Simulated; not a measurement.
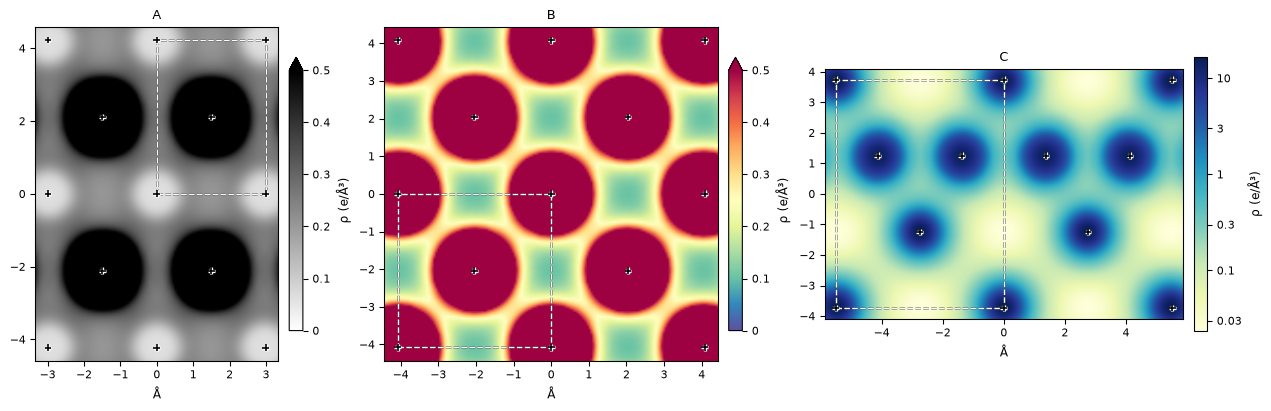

The valence pseudo-density of 3 systems, each on a plane through atoms (crosses mark nuclei in the plane).

These are results of DFT PBEsol, scalar-relativistic, plane waves, PAW, not measurements.

System 1: Au, the (100) plane of the conventional cell. Space group Fm-3m; started from the fcc prototype; computed without spin polarisation.

```cif
data_structure
_symmetry_space_group_name_H-M 'P 1'
_symmetry_Int_Tables_number 1
_cell_length_a 4.0800
_cell_length_b 4.0800
_cell_length_c 4.0800
_cell_angle_alpha 90.000
_cell_angle_beta 90.000
_cell_angle_gamma 90.000
_cell_volume 67.92
loop_
_atom_site_label
_atom_site_type_symbol
_atom_site_fract_x
_atom_site_fract_y
_atom_site_fract_z
_atom_site_occupancy
Au1 Au 0.00000 0.00000 0.00000 1
Au2 Au 0.50000 0.50000 0.00000 1
Au3 Au 0.50000 0.00000 0.50000 1
Au4 Au 0.00000 0.50000 0.50000 1
```

System 2: SnAu, the (110) plane of the conventional cell. Space group P6₃/mmc; started from the SnAu prototype.

```cif
data_structure
_symmetry_space_group_name_H-M 'P 1'
_symmetry_Int_Tables_number 1
_cell_length_a 4.3140
_cell_length_b 4.3140
_cell_length_c 5.5120
_cell_angle_alpha 90.000
_cell_angle_beta 90.000
_cell_angle_gamma 120.000
_cell_volume 88.84
loop_
_atom_site_label
_atom_site_type_symbol
_atom_site_fract_x
_atom_site_fract_y
_atom_site_fract_z
_atom_site_occupancy
Sn1 Sn 0.33333 0.66667 0.25000 1
Sn2 Sn 0.66667 0.33333 0.75000 1
Au1 Au 0.00000 0.00000 0.00000 1
Au2 Au 0.00000 0.00000 0.50000 1
```

System 3: AlRu, the (101) plane of the conventional cell. Space group Pm-3m; started from the AlRu prototype; computed pressure about −3 GPa in this cell; computed without spin polarisation.

```
CELL_PARAMETERS angstrom
2.99160 0.00000 0.00000
0.00000 2.99160 0.00000
0.00000 0.00000 2.99160
ATOMIC_POSITIONS crystal
Al 0.00000 0.00000 0.00000
Ru 0.50000 0.50000 0.50000
```

Question: Match each panel to its system.

Answer: Panel A is system 3, AlRu: the plane holds Al and Ru. Al–Ru (2.59 Å): ρ is about 0.36 e/Å³ halfway. Panel B is system 1, Au: the plane holds Au. Au–Au (2.88 Å): ρ is about 0.28 e/Å³ halfway. Panel C is system 2, SnAu: the plane holds Sn and Au. Au–Au (2.76 Å): ρ at the midpoint is about 0.36 e/Å³.

Time and hardware: 3 timed runs behind this (PBEsol single point) took 1.6 to 8.3 s of wall time each, on 4 threads of Arm Neoverse V1 or Arm Neoverse V2. Launch command: `dft run input.yaml --threads 4 --pin off --max-ram 9216MiB --backend cpu --events-out ev --progress --plain --runs-dir out`. The hosts were shared with other jobs. The program was a development build.
